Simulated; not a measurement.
# MoTe$_{2}$: a changed input and its effect

System: MoTe$_{2}$ (P2₁/m, 6 atoms in the cell).
Method of run A: Kohn-Sham DFT of a periodic cell, PBE, unnamed-code PAW, no spin polarisation (unnamed code).

The structure derives from a Materials Project entry. Text and figures count atoms from 1; the logs count them from 0 in places.

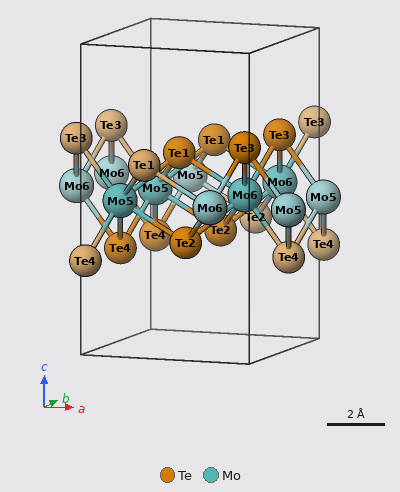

The structure (ball-and-stick view of the 1 × 2 repeat of the cell, with the vacuum cut short, seen slightly off an axis; neighbours outside the cell are drawn fainter; atoms are numbered from 1 in the order of the input).

The input, run A:
```yaml
crystal:
  lattice:
    - [6.3616090156, 0.0, 0.0]
    - [0.0, 3.48040306, 0.0]
    - [-0.0857412231, 0.0, 36.1758904685]
  atoms:
    - { symbol: Te, position: [0.4292511, 0.75, 0.54070358] }
    - { symbol: Te, position: [0.5707489, 0.25, 0.45929642] }
    - { symbol: Te, position: [0.92084787, 0.25, 0.55652732] }
    - { symbol: Te, position: [0.07915213, 0.75, 0.44347268] }
    - { symbol: Mo, position: [0.18134756, 0.25, 0.49746537] }
    - { symbol: Mo, position: [0.81865244, 0.75, 0.50253463] }
hamiltonian:
  xc: pbe
  pseudopotentials: { kind: paw }
kpoints:
  mp_grid: { grid: [3, 6, 1] }
scf:
  occupations: { method: fermi_dirac, width: 0.05 }
output:
  forces: true
  stress: true
  eigenvalues: true
```

Launched with:
```bash
dft run input.yaml --threads 2 --pin off --max-ram 5120MiB --backend cpu --events-out ev --progress --plain --runs-dir out
```

Hardware: 2 threads of Arm Neoverse V1, 24 GiB of memory available, shared host.

Output, shortened to warnings, some set-up lines, iterations and results (run A):
```
Basis set: ecut = 420 eV, 15635 PW (Γ), exchange–correlation on 90×48×486 points (8 copies of the dense FFT grid, shifted against one another)
Symmetry: 4 space group operations
k-points: 8 of 18
Initial density: superposition of atomic densities (neutral atoms: chi_scale 0, normalization atom), corrected by the library's trained network
[...]
SCF iter   1: F=—  HF=-37833.391068 eV  |F-HF|=—  |Δ(HF+E_count)|=         —  Δρ=2.69e-3  dr2=1.41e-1  ethr=1.77e-3  ⟨swp⟩=11.5  Hψ=2041  notcnv=0  defer=1
SCF iter   2: F=—  HF=-37833.442621 eV  |F-HF|=—  |Δ(HF+E_count)|=   5.16e-2  Δρ=3.82e-3  dr2=5.20e-1  ethr=1.53e-4  ⟨swp⟩=4.8  Hψ=1122  notcnv=0  defer=16
SCF iter   3: F=—  HF=-37833.389486 eV  |F-HF|=—  |Δ(HF+E_count)|=   5.31e-2  Δρ=7.89e-4  dr2=1.65e-2  ethr=1.53e-4  ⟨swp⟩=3.0  Hψ=665  notcnv=0  defer=16
SCF iter   4: F=—  HF=-37833.387469 eV  |F-HF|=—  |Δ(HF+E_count)|=   2.02e-3  Δρ=1.03e-4  dr2=1.85e-4  ethr=1.79e-5  ⟨swp⟩=2.0  Hψ=565  notcnv=0
SCF iter   5: F=—  HF=-37833.387416 eV  |F-HF|=—  |Δ(HF+E_count)|=   5.27e-5  Δρ=3.29e-5  dr2=1.69e-5  ethr=2.01e-7  ⟨swp⟩=3.0  Hψ=839  notcnv=0
SCF iter   6: F=—  HF=-37833.387625 eV  |F-HF|=—  |Δ(HF+E_count)|=   2.09e-4  Δρ=7.70e-6  dr2=1.00e-6  ethr=1.84e-8  ⟨swp⟩=2.0  Hψ=783  notcnv=0
SCF iter   7: F=-37833.387626 eV  HF=-37833.387626 eV  |F-HF|=1.73e-7  |Δ(HF+E_count)|=   2.83e-7  Δρ=2.72e-6  dr2=8.30e-8  ethr=1.09e-10  ⟨swp⟩=9.0  Hψ=1931  notcnv=0
SCF 1 converged in 7 iterations: F = -37833.387626 eV  dr2 = 8.30e-8
SCF converged after 7 iterations
Free energy (F): -37833.387626 eV
Harris-Foulkes:  -37833.387626 eV  (|F-HF|=1.73e-7)
Internal energy: -37833.378475 eV  (E = F + TS)
E sigma→0 (E₀):  -37833.383050 eV
Entropy (-TS):   -0.009151 eV (-1.525 meV/atom)
Fermi energy:    -1.407486 eV
--- Per-component energies (eV) ---
  E_band       = -2428.028245
  E_kinetic    = 1605.741920
  E_local      = -157184.720439  (includes V_loc(G=0)·N_el)
  E_nonlocal   = -953.617505
  E_hartree    = 78394.562925
  E_xc         = -864.204376
  E_vxc        = -874.684114  (∫ρ·V_xc dr)
  E_paw        = -25053.474982  (= ΣΔE_a)
  E_vpaw       = -1809.883054  (= ΣTr[D̂ρ^β])
  E_aug_tail   = -0.000655  (compensation charges beyond the density's cutoff)
  E_ewald      = 66222.334639
  E_smearing   = -0.009151  (= −TS)
  E_closure    = 0.000000  (closes the sum)
  Σ components = -37833.387626   (vs F -37833.387626, Δ=0.00e0)
--- Forces (eV/Å), atoms counted from 1 ---
  atom   1  Te     0.06393896     0.00000000     0.10441980
  atom   2  Te    -0.06393896     0.00000000    -0.10441980
  atom   3  Te    -0.04281721     0.00000000     0.26190043
  atom   4  Te     0.04281721     0.00000000    -0.26190043
  atom   5  Mo     0.01496807     0.00000000     0.00050895
  atom   6  Mo    -0.01496807     0.00000000    -0.00050895
  max |Σ_I F_I| component: 5.55e-17 eV/Å
--- Stress (GPa, compression-positive) ---
        0.089495       0.000000       0.002108
        0.000000       0.002340       0.000000
        0.002108       0.000000       0.275736
  P = ⅓ Tr σ = 0.1225 GPa (1.225 kbar)
```

For run B the input was changed thus:
```diff
-  pseudopotentials: { kind: paw }
+  pseudopotentials: { kind: paw, source: jth }
-  mp_grid: { grid: [3, 6, 1] }
+  mp_grid: { grid: [4, 8, 1] }
```

What does this change do to the results?

The total energies belong to different models, so their difference says nothing on which is more stable or more accurate. The pressure goes from 0.12 to 0.28 GPa. The largest force goes from 0.265 to 0.431 eV/Å. The SCF takes 9 iterations against 7. The default cutoff goes from 420 to 1800 eV with the change. The irreducible k-points go from 8 to 15. The plane waves at Γ go from 15635 to 138587. On the same kind of shared host run B took about 10 times as long.

Output, shortened to warnings, some set-up lines, iterations and results (run B):
```
Warning: [file] the checks of this Te dataset prove no rule for summing its radial tables, as where they were carried onto another mesh than they were made on, and Gregory's rule is taken, under which a leading mesh point left out moves its sums only by what lay on the interval it spanned. That does not make them correct, and they differ from Quantum ESPRESSO's on this file; a re-export a …
Warning: [file] the checks of this Mo dataset prove no rule for summing its radial tables, as where they were carried onto another mesh than they were made on, and Gregory's rule is taken, under which a leading mesh point left out moves its sums only by what lay on the interval it spanned. That does not make them correct, and they differ from Quantum ESPRESSO's on this file; a re-export a …
Basis set: ecut = 1800 eV, 138587 PW (Γ), exchange–correlation on 180×100×1024 points (8 copies of the dense FFT grid, shifted against one another)
Symmetry: 4 space group operations
k-points: 15 of 32
Initial density: superposition of atomic densities (neutral atoms: chi_scale 0, normalization atom)
[...]
SCF iter   1: F=—  HF=-29638.997911 eV  |F-HF|=—  |Δ(HF+E_count)|=         —  Δρ=2.25e-2  dr2=5.04e0  ethr=3.10e-3  ⟨swp⟩=14.7  Hψ=3614  notcnv=0
SCF iter   2: F=—  HF=-29638.368256 eV  |F-HF|=—  |Δ(HF+E_count)|=   6.30e-1  Δρ=1.85e-2  dr2=4.00e0  ethr=3.10e-3  ⟨swp⟩=4.1  Hψ=1360  notcnv=0  defer=8
SCF iter   3: F=—  HF=-29637.723362 eV  |F-HF|=—  |Δ(HF+E_count)|=   6.45e-1  Δρ=6.03e-3  dr2=9.01e-1  ethr=3.10e-3  ⟨swp⟩=3.9  Hψ=1014  notcnv=0  defer=8
SCF iter   4: F=—  HF=-29637.639704 eV  |F-HF|=—  |Δ(HF+E_count)|=   8.37e-2  Δρ=1.22e-3  dr2=3.34e-2  ethr=1.73e-3  ⟨swp⟩=3.3  Hψ=748  notcnv=0
SCF iter   5: F=—  HF=-29637.630152 eV  |F-HF|=—  |Δ(HF+E_count)|=   9.55e-3  Δρ=3.84e-4  dr2=1.57e-3  ethr=6.42e-5  ⟨swp⟩=3.0  Hψ=899  notcnv=0
SCF iter   6: F=—  HF=-29637.630287 eV  |F-HF|=—  |Δ(HF+E_count)|=   1.35e-4  Δρ=1.26e-4  dr2=9.31e-5  ethr=3.03e-6  ⟨swp⟩=2.0  Hψ=840  notcnv=0
SCF iter   7: F=—  HF=-29637.630303 eV  |F-HF|=—  |Δ(HF+E_count)|=   1.64e-5  Δρ=2.95e-5  dr2=2.45e-6  ethr=1.79e-7  ⟨swp⟩=2.5  Hψ=915  notcnv=0
SCF iter   8: F=—  HF=-29637.630308 eV  |F-HF|=—  |Δ(HF+E_count)|=   4.90e-6  Δρ=5.76e-6  dr2=2.06e-7  ethr=4.72e-9  ⟨swp⟩=2.3  Hψ=894  notcnv=0
SCF iter   9: F=-29637.630308 eV  HF=-29637.630308 eV  |F-HF|=1.36e-8  |Δ(HF+E_count)|=   1.00e-7  Δρ=1.44e-6  dr2=1.40e-8  ethr=1.92e-10  ⟨swp⟩=9.5  Hψ=2954  notcnv=0
SCF 1 converged in 9 iterations: F = -29637.630308 eV  dr2 = 1.40e-8
SCF converged after 9 iterations
the last check of whether an eigenvalue changes by more than its tolerance under the output density was not made (no_room)
Free energy (F): -29637.630308 eV
Harris-Foulkes:  -29637.630308 eV  (|F-HF|=1.36e-8)
Internal energy: -29637.621859 eV  (E = F + TS)
E sigma→0 (E₀):  -29637.626084 eV
Entropy (-TS):   -0.008449 eV (-1.408 meV/atom)
Fermi energy:    -1.839450 eV
--- Per-component energies (eV) ---
  E_band       = -926.765260
  E_kinetic    = 794.226232
  E_local      = -53523.897939  (includes V_loc(G=0)·N_el)
  E_nonlocal   = 608.993724
  E_hartree    = 26181.069191
  E_xc         = -652.879823
  E_vxc        = -602.206973  (∫ρ·V_xc dr)
  E_paw        = -25268.516654  (= ΣΔE_a)
  E_vpaw       = -566.014275  (= ΣTr[D̂ρ^β])
  E_aug_tail   = 0.000080  (compensation charges beyond the density's cutoff)
  E_ewald      = 22223.383329
  E_smearing   = -0.008449  (= −TS)
  E_closure    = 0.000000  (closes the sum)
  Σ components = -29637.630308   (vs F -29637.630308, Δ=0.00e0)
--- Forces (eV/Å), atoms counted from 1 ---
  atom   1  Te     0.04420427     0.00000000     0.14263310
  atom   2  Te    -0.04420427     0.00000000    -0.14263310
  atom   3  Te    -0.03293072     0.00000000     0.42977524
  atom   4  Te     0.03293072     0.00000000    -0.42977524
  atom   5  Mo     0.06884220     0.00000000     0.03433703
  atom   6  Mo    -0.06884220     0.00000000    -0.03433703
  max |Σ_I F_I| component: 4.86e-17 eV/Å
--- Stress (GPa, compression-positive) ---
        0.225242       0.000000      -0.003423
        0.000000       0.167652       0.000000
       -0.003423       0.000000       0.434358
  P = ⅓ Tr σ = 0.2758 GPa (2.758 kbar)
```

The two runs side by side:

| quantity | run A | run B |
| --- | --- | --- |
| outcome | converged | converged |
| free energy per atom (eV) | −6305.5646 | −4939.6051 |
| energy per atom, smearing taken to zero (eV) | −6305.5638 | −4939.6043 |
| gap on the mesh (eV) | 0.00 | 0.00 |
| pressure (GPa) | 0.12 | 0.28 |
| largest force (eV/Å) | 0.265 | 0.431 |
| SCF iterations | 7 | 9 |
| irreducible k-points | 8 | 15 |
| plane waves at Γ | 15635 | 138587 |
| wall time (shared host) | 14 s | 2.4 min |
